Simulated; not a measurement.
```cif
data_structure
_symmetry_space_group_name_H-M 'P 1'
_symmetry_Int_Tables_number 1
_cell_length_a 3.0907
_cell_length_b 3.0907
_cell_length_c 4.9312
_cell_angle_alpha 71.737
_cell_angle_beta 71.737
_cell_angle_gamma 60.000
_cell_volume 38.03
loop_
_atom_site_label
_atom_site_type_symbol
_atom_site_fract_x
_atom_site_fract_y
_atom_site_fract_z
_atom_site_occupancy
Co1 Co 0.00000 0.00000 0.00000 1
Co2 Co 0.50000 0.50000 0.50000 1
O1 O 0.75000 0.75000 0.75000 1
O2 O 0.25000 0.25000 0.25000 1
```

Space group R-3m; a cell that goes back to a database of computed crystals (as listed there, or changed since), not necessarily the ambient phase; the SCF solution may not be the lowest one; the program warned that another magnetic order may lie lower; spin-polarised.

These are results of DFT PBE, scalar-relativistic, plane waves, PAW, not measurements.

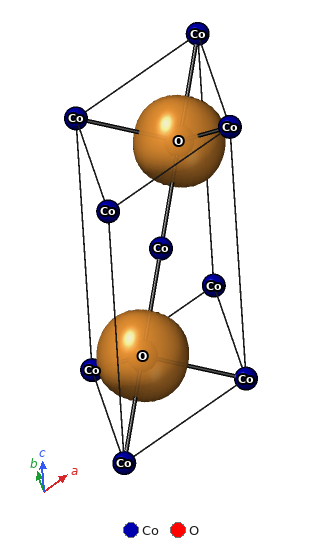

CoO. Isosurface of the ELF at 0.6 (orange), seen at an oblique angle. Core shells and regions of very low density are left out. Sticks mark near contacts.

**Describe the localisation domains.**

The ELF exceeds this value in two regions wrapped around O (the valence shell of each), counted in one cell of 4 atoms. Any copies at cell faces, edges or corners count once.

Values along some short contacts:
Co–O (2.12 Å): the ELF peaks at about 0.80 in the valence shell of O, 0.6 Å from its nucleus, and is about 0.15 at the midpoint: no shared electron pair shows on this line.

Cost: the PBE single point behind this (4 atoms in its input) took 33 s of wall time on one thread of Intel Xeon 6975P-C (Granite Rapids), with a peak memory of 0.67 GiB. The command was `dft run input.yaml --threads 1 --pin off --max-ram 2560MiB --backend cpu --events-out ev --progress --plain --runs-dir out`. The host was shared with other jobs. The program was a development build.
